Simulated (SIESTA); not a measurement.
## Energy of CoSi2 along an even scaling of the cell

System: CoSi2 (Fm-3m, 3 atoms in the cell).
Method: Kohn-Sham DFT of a periodic cell, PBEsol, PseudoDojo 0.4 standard, converted to PSML, spin-polarised (SIESTA 5.4.2).

The 7 runs differ only in the geometry, by an even scaling of the cell at fixed fractional positions. The structure derives from an entry of the Crystallography Open Database.

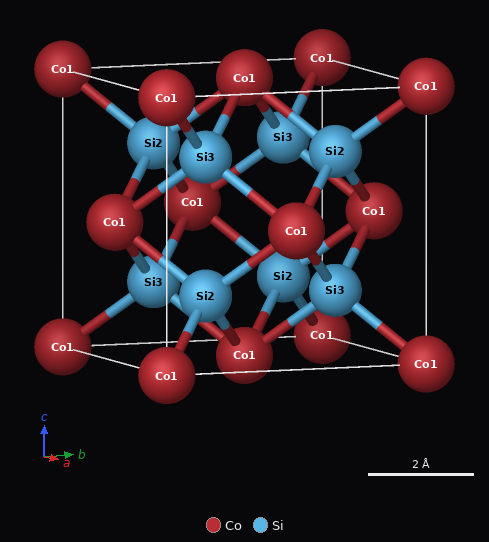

Figure 1. The structure of run 4 (ball-and-stick view of the cell 4 times as large as that of the calculation, set on its symmetry axes, seen slightly off an axis; atoms are numbered from 1 in the order of the input). An atom can appear more than once, as a periodic image.

## Input of run 4
```
SystemName                      CoSi2
SystemLabel                     CoSi2
NumberOfSpecies                 2
NumberOfAtoms                   3
%block ChemicalSpeciesLabel
  1  27 Co
  2  14 Si
%endblock ChemicalSpeciesLabel

LatticeConstant                 1.0 Ang
%block LatticeVectors
     0.0000000000     2.6780000000     2.6780000000
     2.6780000000     0.0000000000     2.6780000000
     2.6780000000     2.6780000000     0.0000000000
%endblock LatticeVectors
AtomicCoordinatesFormat         Fractional
%block AtomicCoordinatesAndAtomicSpecies
     0.0000000000     0.0000000000     0.0000000000  1  Co
     0.7500000000     0.7500000000     0.7500000000  2  Si
     0.2500000000     0.2500000000     0.2500000000  2  Si
%endblock AtomicCoordinatesAndAtomicSpecies

%block kgrid.MonkhorstPack
    7   0   0  0.0
    0   7   0  0.0
    0   0   7  0.0
%endblock kgrid.MonkhorstPack
XC.Functional                   GGA
XC.Authors                      PBEsol
PAO.BasisSize                   DZP
PAO.EnergyShift                 0.003 Ry
Mesh.Cutoff                     800 Ry
Spin                            polarized
%block DM.InitSpin
    1   2.000
    2   0.000
    3   0.000
%endblock DM.InitSpin
OccupationFunction              FD
ElectronicTemperature           0.05 eV
MaxSCFIterations                200
SCF.MustConverge                false
SCF.Mixer.Method                Pulay
SCF.Mixer.Weight                0.1
SCF.Mixer.History               10
SCF.DM.Tolerance                5.0e-05
SCF.H.Tolerance                 1.0e-03 eV
WriteForces                     true
Charge.Mulliken                 end
%block PAO.Basis
  Co 5
  n=3 0 2
    2.527 0.000
  n=4 0 2
    7.312 0.000
  n=3 1 2
    2.827 0.000
  n=4 1 1
    7.312
  n=3 2 2
    4.649 0.000
%endblock PAO.Basis
```

Command:
```bash
siesta CoSi2.fdf > CoSi2.out 2>&1
```

Run 6 differs from it as follows:
```diff
-     0.0000000000     2.6780000000     2.6780000000
-     2.6780000000     0.0000000000     2.6780000000
-     2.6780000000     2.6780000000     0.0000000000
+     0.0000000000     2.7132408834     2.7132408834
+     2.7132408834     0.0000000000     2.7132408834
+     2.7132408834     2.7132408834     0.0000000000
```

## Results, with one run withheld

```csv
run,volume per atom (Å³),"free energy per atom, from the lowest run given (meV)",pressure (GPa)
1,12.036,15.38,9.56
2,12.292,4.03,4.75
3,12.548,0.00,0.43
4,12.804,2.59,−3.48
5,13.060,11.02,−6.97
6,13.316,?,?
7,13.572,43.00,−12.80
```

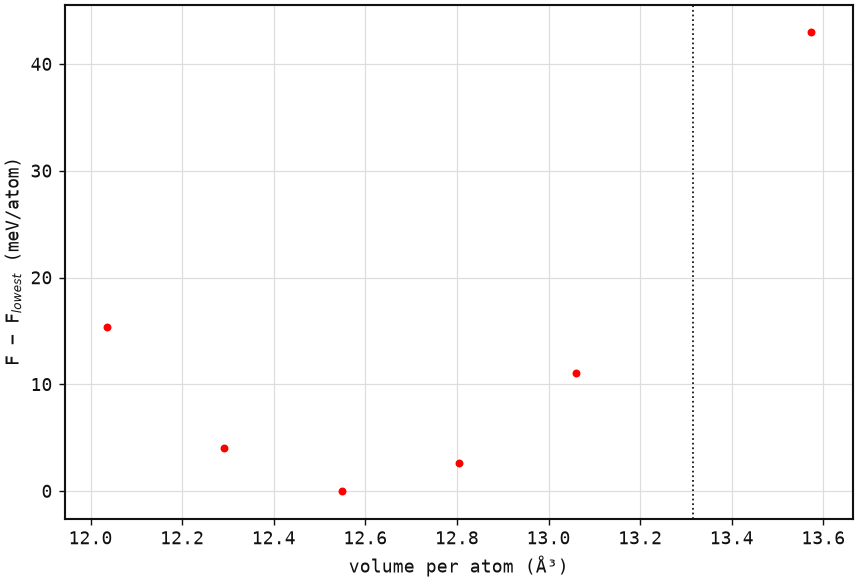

Figure 2. Free energy per atom of the runs given; the dotted line marks run 6.

Fit the runs given and predict run 6.

A cubic polynomial in V^(−2/3) (the Birch–Murnaghan form), fitted to the 6 runs given, misses them by at most 0.02 meV per atom. With x = V^(−2/3) − 0.18369 Å⁻², it reads F = 0.8218 − 1306.8 x + 5.1179e+05 x² + 8.5781e+05 x³ (meV per atom). At run 6 it gives 24.68 meV per atom, and the run itself gives 24.67. The slope of the fit gives a pressure −dF/dV of −10.06 GPa there, and the run prints −10.03 GPa. The fit has its minimum at 12.571 Å³ per atom, where V d²F/dV² gives 200 GPa: the bulk modulus at this level, since symmetry fixes the shape and the positions.

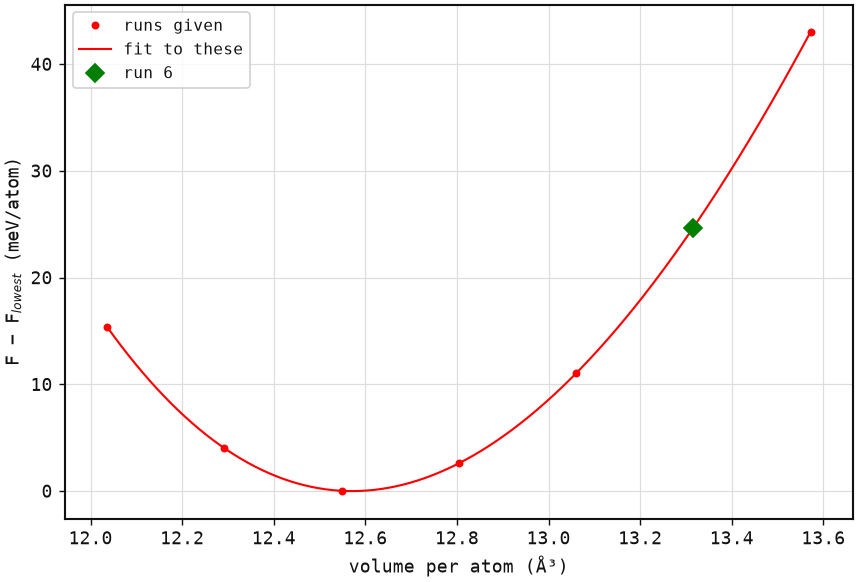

Figure 3. The fit and the withheld run.

## Some lines of the output (run 6)
```
[...]
outcell: Cell volume (Ang**3)        :     39.9480
stepf: Fermi-Dirac step function
siesta: Etot    =     -4386.628611
siesta: FreeEng =     -4386.641424
        iscf     Eharris(eV)        E_KS(eV)     FreeEng(eV)     dDmax    Ef(eV) dHmax(eV)
siesta: E_KS(eV) =            -4390.0368
siesta: E_KS - E_eggbox =     -4390.0368
siesta: Etot    =     -4390.036814
siesta: FreeEng =     -4390.045475
siesta:         Fermi =      -6.080470
siesta: Cell volume =         39.948001 Ang**3
    Orbital volume contribution        =           3.097487 eV
```

Notes: Points of doubt noted for this run: mulliken charges of long orbitals. With a small basis of atomic orbitals these values can differ much from converged plane-wave results.

Run times: 7 timed runs behind this (PBEsol single point; inputs of 3 atoms) took 2.5 to 3 min of wall time each (median 2.8 min), on one thread of Arm Neoverse V2. The hosts were shared with other jobs, which can slow a run.
